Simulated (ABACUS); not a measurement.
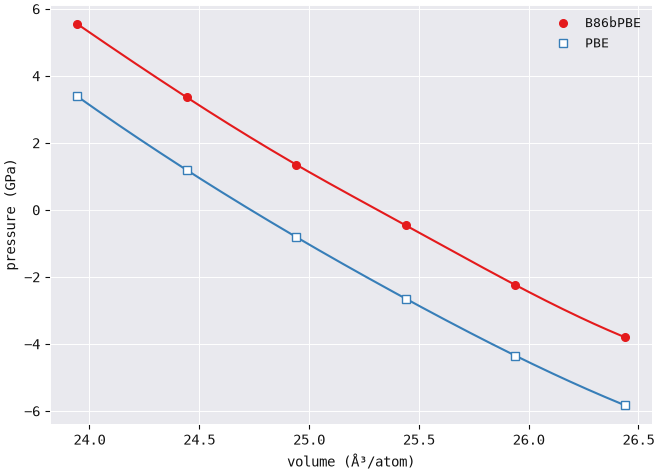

The plot gives the computed pressure against volume, with one curve for each functional, for Pa (space group I4/mmm).

Computed with ABACUS 3.10.1: DFT in plane waves or numerical atomic orbitals with pseudopotentials, no spin polarisation; energies at scaled volumes of the given cell, shape and fractions fixed, counted from the fit's minimum, third-order Birch-Murnaghan fit. All runs: no spin polarisation.

| setting | value |
| --- | --- |
| occupations | Fermi–Dirac |
| smearing width | 0.05 eV |
| wave cutoff | 1129 eV |
| density cutoff | 4517 eV |

Settings that differ: B86bPBE: k mesh 9×9×9, potentials unnamed-code-NC-PBE,-unnamed-code-NC-actinides; PBE: k mesh 11×11×11, potentials PseudoDojo-NC-SR-0.4.1-PBE standard,-unnamed-code-NC-actinides.

**Order the curves by fitted equilibrium volume, smallest first.**

PBE 24.731, B86bPBE 25.301 Å³/atom.

**Order the curves by fitted bulk modulus, smallest first.**

B86bPBE 92.9, PBE 98.0 GPa.

Limits of the calculation: spin-orbit coupling left out, heavy elements; the atomic fractions, and in a volume scan the shape, are frozen while scaling, which makes layered, chain and framework solids too stiff.

The computed values:

B86bPBE:
| volume (Å³/atom) | pressure (GPa) |
| --- | --- |
| 23.94 | 5.55 |
| 24.44 | 3.36 |
| 24.94 | 1.35 |
| 25.44 | −0.46 |
| 25.94 | −2.24 |
| 26.44 | −3.80 |

PBE:
| volume (Å³/atom) | pressure (GPa) |
| --- | --- |
| 23.94 | 3.39 |
| 24.44 | 1.19 |
| 24.94 | −0.81 |
| 25.44 | −2.65 |
| 25.94 | −4.35 |
| 26.44 | −5.83 |

Wall time of the runs, where recorded: B86bPBE equation of state (6 runs), 12 to 15 s each on 4 MPI ranks of Intel Xeon Platinum 8488C (Sapphire Rapids); PBE equation of state (7 runs), 16 s to 1.9 min each on 4 MPI ranks of Intel Xeon Platinum 8559C (Emerald Rapids). Launch command of the longest: `OMP_NUM_THREADS=1 mpirun -np 4 abacus > log`. The times give a sense of scale, and aren't a controlled comparison. The hosts were shared with other jobs, which can slow a run.
